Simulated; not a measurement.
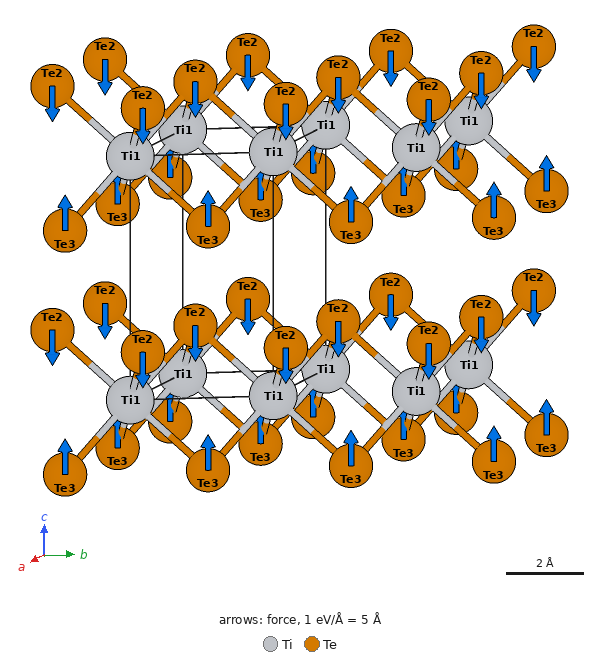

Starting geometry of crystalline TiTe2 (set up in P-3m1) with the computed forces as blue arrows. The picture is a ball-and-stick view of the cell of the calculation, repeated 1 × 2 × 1 with one cell outlined, seen slightly off an axis.

Computed with an electronic-structure code, DFT r2SCAN, scalar-relativistic, plane waves, PAW. (plane-wave cutoff 500 eV; k-point mesh 12 × 12 × 6; occupations gaussian; smearing width 0.1 eV; no spin polarisation; cell and atoms relaxed; force threshold 0.02 eV/Å; at most 70 steps)

**What follows when this structure is relaxed?**

It isn't relaxed: the largest force vector, on Te atoms, is 0.19 eV/Å. The atoms end up moving mostly along the starting forces (cosine between the two patterns 1.00). After 5 accepted moves (7 points after the start) the energy has fallen by 10.1 meV per atom. The largest force component goes from 0.19 to 0.0031 eV/Å. The pressure goes from 0.98 to 0.00 GPa. The line search rejected the trial step at point 1 of the run, counted from 0. At 1 point the geometry stayed and the basis and grid were re-selected for the new cell (energy shift of 0.6 meV per atom at most each time). The largest moves relative to the cell, 0.12 Å, are those of Te2 and Te3. Te2 goes along −c. Ti stays in place. The volume changes by +7.6 %, with a = b 3.777 → 3.800 Å (+0.6 %), c 6.498 → 6.908 Å (+6.3 %). Some distances before and after: Ti1–Te2 2.770 → 2.775 Å. The space group stays P-3m1 (No. 164).

Cost: the r2SCAN cell relaxation behind this (3 atoms in its input) needed 1.7 min on 2 threads of Intel Xeon Platinum 8259CL (Skylake/Cascade Lake), with a peak memory of 0.82 GiB. Command: `dft run input.yaml --threads 2 --pin off --max-ram 5120MiB --backend cpu --events-out ev --progress --plain --runs-dir out`. The host was shared with other jobs. The program was a development build.
